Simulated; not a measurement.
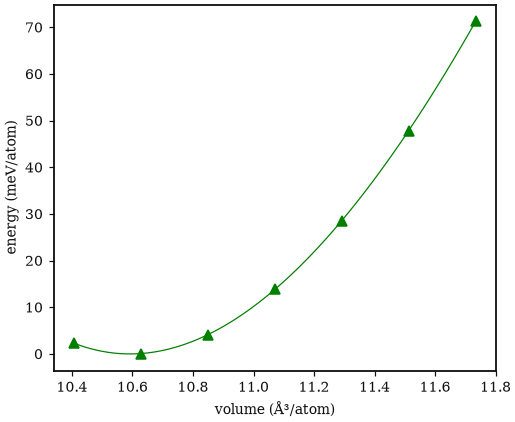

The picture above shows the energy against volume for Fe₃Si, space group P4/mmm (No. 123).

Structure:
```
CELL_PARAMETERS angstrom
2.83564 0.00000 0.00000
0.00000 2.83564 0.00000
0.00000 0.00000 5.50704
ATOMIC_POSITIONS crystal
Fe 0.50000 0.50000 0.24224
Fe 0.00000 0.00000 0.50000
Fe 0.50000 0.50000 0.75777
Si 0.00000 0.00000 0.00000
```

Calculation: all-electron LAPW DFT, collinear spins; energies at scaled volumes of the given cell, shape and fractions fixed, counted from the fit's minimum, third-order Birch-Murnaghan fit. Level: PBEsol, collinear spin.

```
         setting                                   value
          k mesh                                   9×9×5
     occupations                             Fermi–Dirac
  smearing width                                 0.05 eV
      potentials  all electron LAPW, scalar relativistic
program settings               basis error eV/atom 0.001
```

From this curve and the settings, what does the calculation give for the pressure and cell moment at the same points?

The pressure falls from 4.23 GPa at volume 10.41 Å³/atom to −18.36 GPa at 11.73 Å³/atom, and changes sign near 10.59 Å³/atom. The cell moment rises from 4.44 μB at volume 10.41 Å³/atom to 5.32 μB at 11.73 Å³/atom.

```tsv
volume (Å³/atom)	pressure (GPa)	cell moment (μB)
10.41	4.23	4.44
10.63	-0.76	4.61
10.85	-5.07	4.80
11.07	-8.88	4.98
11.29	-12.35	5.12
11.51	-15.52	5.23
11.73	-18.36	5.32
```

Note: the atomic fractions, and in a volume scan the shape, are frozen while scaling, which makes layered, chain and framework solids too stiff.

Cost: the PBEsol equation of state behind this (4 atoms in its input) took 2.3 min on 4 threads of Arm Neoverse V2. The host was shared, and the program was a development build.
